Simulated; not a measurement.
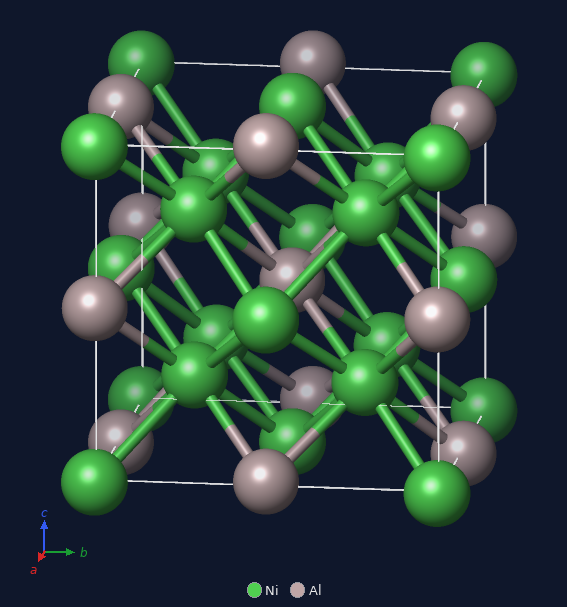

The image is a ball-and-stick drawing of a crystal, viewed from a general direction. The drawn cell (a repeat of the simulation cell) is outlined; an atom on or near a face, edge or corner is repeated at each equivalent position.

Give a description of the structure.

Its composition is AlNi3. Space group: P1, with no symmetry beyond the lattice. It is a distorted form of a face-centred cubic structure, space group Fm-3m (No. 225) within 0.45 Å: D0₃ (BiF₃ or Fe₃Al type). Content of the cell: 4 Al, 12 Ni (Z = 4).

The starting point was a structure listed in the Materials Project. The cell was then strained or its atoms displaced on purpose. It was run through an electronic-structure code as a DFT input.

At this level of theory the run's own cell isn't at rest (force components up to 1.0 eV/Å), so its distances can differ from those at equilibrium, the more so the softer the solid.

Cost: the r2SCAN single point behind this (8 atoms in its input) needed 1.8 min of wall time on 2 threads of Intel Xeon Platinum 8488C (Sapphire Rapids), with a peak memory of 1.3 GiB. The host was shared with other jobs. The program was a development build.
